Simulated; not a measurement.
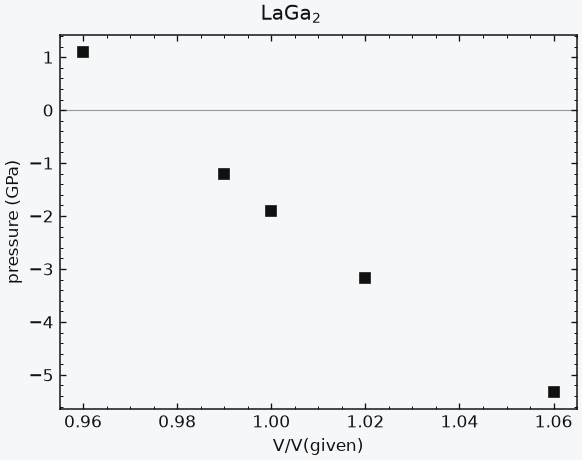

Caption: Pressure against V/V(given) for LaGa₂, space group P6/mmm (No. 191).

V(given) is 23.72 Å³/atom.

The pressure falls from 1.103 GPa at V/V(given) 0.96 to −5.320 GPa at 1.06, and changes sign near 0.97. The volume at zero pressure from a fit of the pressures is 23.1 Å³/atom. The bulk modulus from that fit is 75.6 GPa.

How it was computed, with an electronic-structure code: periodic Kohn-Sham DFT of a crystal at fixed atoms, scaled to the stated factor times the given cell; pressure positive in compression. Level: PBEsol.

- method: frozen-core PAW
- relativity: scalar
- k mesh: 11×11×9
- occupations: Fermi–Dirac
- smearing width: 0.05 eV
- wave cutoff: 420 eV
- PAW set: soft_2

Structure:
```cif
data_structure
_symmetry_space_group_name_H-M 'P 1'
_symmetry_Int_Tables_number 1
_cell_length_a 4.3092
_cell_length_b 4.3092
_cell_length_c 4.4251
_cell_angle_alpha 90.000
_cell_angle_beta 90.000
_cell_angle_gamma 120.000
_cell_volume 71.16
loop_
_atom_site_label
_atom_site_type_symbol
_atom_site_fract_x
_atom_site_fract_y
_atom_site_fract_z
_atom_site_occupancy
La1 La 0.00000 0.00000 0.00000 1
Ga1 Ga 0.66667 0.33333 0.50000 1
Ga2 Ga 0.33333 0.66667 0.50000 1
```

Note: PAW files made with PBE; field gradient without spin-orbit coupling on heavy atoms; no gap: field gradients move with the k mesh; no spin-orbit coupling on heavy atoms; the atomic fractions, and in a volume scan the shape, are frozen while scaling, which makes layered, chain and framework solids too stiff.

Input of one of the runs behind the figure:
```
crystal:
  lattice:
    - [4.3092014419, 0.0, 0.0]
    - [-2.154600721, 3.7318779187, 0.0]
    - [0.0, 0.0, 4.4251]
  atoms:
    - { symbol: La, position: [0.0, 0.0, 0.0] }
    - { symbol: Ga, position: [0.6666666667, 0.3333333333, 0.5] }
    - { symbol: Ga, position: [0.3333333333, 0.6666666667, 0.5] }
kpoints:
  mp_grid: { grid: [11, 11, 9] }
  band_path:
    path:
      - [0.0, 0.0, 0.0]
      - [0.5, 0.0, 0.0]
      - [0.3333333333, 0.3333333333, 0.0]
      - [0.0, 0.0, 0.0]
      - [0.0, 0.0, 0.5]
      - [0.5, 0.0, 0.5]
      - [0.3333333333, 0.3333333333, 0.5]
      - [0.0, 0.0, 0.5]
      - [0.5, 0.0, 0.5]
    npoints: 14
scf:
  occupations: { method: fermi_dirac, width: 0.05 }
hamiltonian:
  xc: pbesol
  pseudopotentials: { kind: paw }
output:
  forces: true
  stress: true
  eigenvalues: true
  efg: { contact_densities: true }
  populations: true
  bader: true
  dos: { projected: true, de: 0.2, e_range: [-14, 8] }
  write_density: true
  write_potential: true
  elf: true
  volumetric_format: npy
```

Launched with:
```bash
dft run input.yaml --threads 1 --pin off --max-ram 4096MiB --backend cpu --events-out ev --progress --plain --runs-dir out
```

Run times: 5 timed runs behind this (inputs of 3 atoms) needed 9.4 to 30 s of wall time each (median 10 s), on one thread of Arm Neoverse V1. The hosts were shared with other jobs. The program was a development build.
